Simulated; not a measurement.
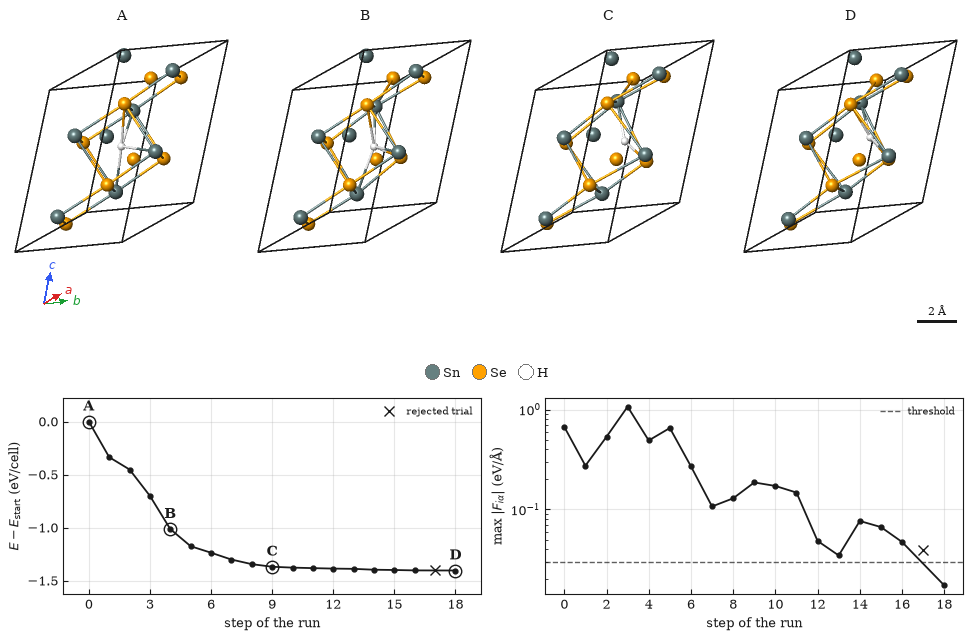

Frames of a relaxation of a defect cell of composition Sn₈HSe₈ (cell charge +1), marked on the history of the run. A ball-and-stick model of the cell of the calculation (origin shifted), seen from a free direction.

It is an interstitial H in Cmcm SnSe. The run was meant to prepare an end point of a later path (interstitial hop) calculation, from a guessed geometry; whether the relaxed structure still is that end point isn't judged here.

Computed with an electronic-structure code, DFT LDA, scalar-relativistic, plane waves, PAW. Settings: plane-wave cutoff 420 eV; k-point mesh 2 × 2 × 2; occupations gaussian; smearing width 0.05 eV; no spin polarisation; atoms relaxed in a fixed cell; force threshold 0.03 eV/Å; at most 60 steps.

Q: What happens along the run?

A: After 17 accepted moves (18 points after the start) the energy has fallen by 1.404 eV per cell of the calculation. The largest force component goes from 0.67 to 0.017 eV/Å. The line search rejected the trial step at point 17 of the run, counted from 0. The atom that moves furthest is the H atom (1.14 Å along [2 3 1]). Largest moves by element: H 1.14 Å, Sn 0.48 Å, Se 0.24 Å. The lattice vectors keep their values. Among the contacts that change: H–Se 2.379 → 1.541 Å, H–Sn 2.639 → 3.218 Å, Se–Sn 3.767 → 3.277 Å, Se–Sn 3.063 → 3.538 Å. Among the angles between lasting bonds that change: Se–Sn–Se 89.4° → 103.1°, Se–Sn–Se 89.6° → 101.7°, Sn–Se–Sn 89.4° → 101.3°. The run took 70 s on 4 threads of Intel(R) Xeon(R) Platinum 8488C (Sapphire Rapids) (shared host), peak memory 1.6 GiB. From step 0 to 4: the H atom moves most (0.57 Å), energy −1.014 eV per cell of the calculation. From step 4 to 9: the H atom moves most (0.57 Å), energy −0.355 eV per cell of the calculation. From step 9 to 18: the H atom moves most (0.53 Å), energy −35.3 meV per cell of the calculation.

Limits of the set-up: the periodic images lie only 7.6 Å apart, so the values are limited by the cell's size; the cell is charged, on a uniform background, and energies carry no finite-size correction.
